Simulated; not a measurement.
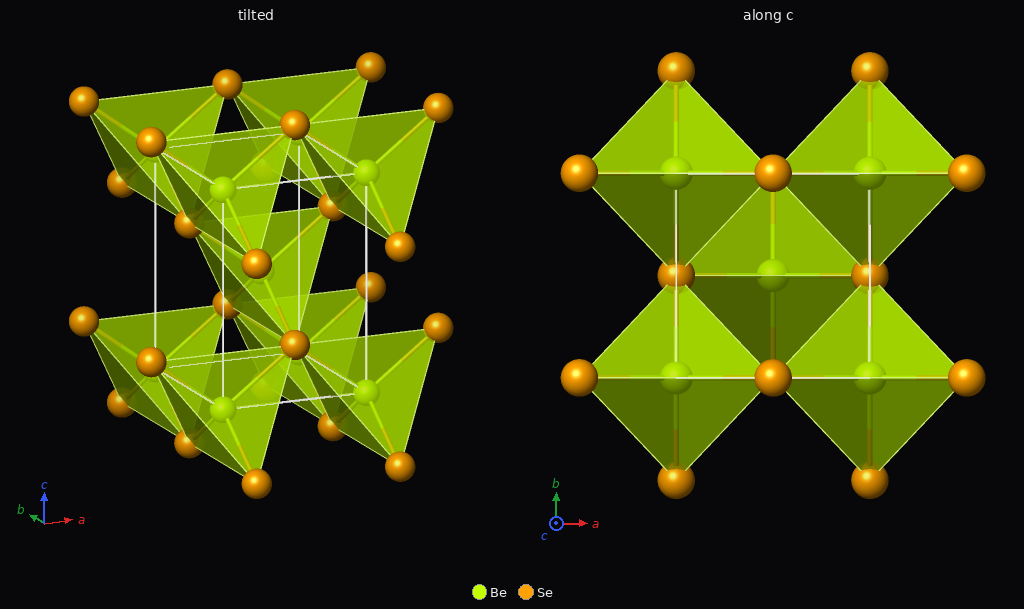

Polyhedral drawing of the structure, looking slightly off an axis and along the c axis. One conventional unit cell is framed, with atoms on its boundary repeated. A few atoms beyond the faces are included.

BeSe, space group Imm2 (No. 44), a = 3.549 Å, b = 3.751 Å, c = 5.162 Å, α = 90.00°, β = 90.00°, γ = 90.00°. Provenance: a structure as deposited in the Crystallography Open Database. The cell was then strained or its atoms displaced on purpose. It was run through an electronic-structure code as a DFT input.

This one geometry was computed with an electronic-structure code (DFT, plane waves, PAW) at three levels of theory: HSE06, r2SCAN and PBE. It was relaxed with r2SCAN and then strained.

### How does the band gap change with the level of theory?

PBE: a gap of 2.34 eV, indirect; r2SCAN: a gap of 2.79 eV, indirect; HSE06: a gap of 3.17 eV, indirect.

### Collect the results in a table.

| level | cutoff (eV) | k-mesh of the run's cell | gap (eV) | pressure (GPa) |
| --- | --- | --- | --- | --- |
| HSE06 | 420 | 6×6×6 | 3.17 | -0.5 |
| r2SCAN | 500 | 8×8×8 | 2.79 | 0.2 |
| PBE | 420 | 8×8×8 | 2.34 | 0.9 |

Gaps are taken on the k-mesh or band path of each run.

Wall-clock times with 2 atoms in the input: PBE single point, 1.5 s; r2SCAN single point, 3.3 s; HSE06 single point, 28 s. They ran on 4 threads of Arm Neoverse V2. This isn't a like-for-like benchmark. The hosts were shared, and the program was a development build.
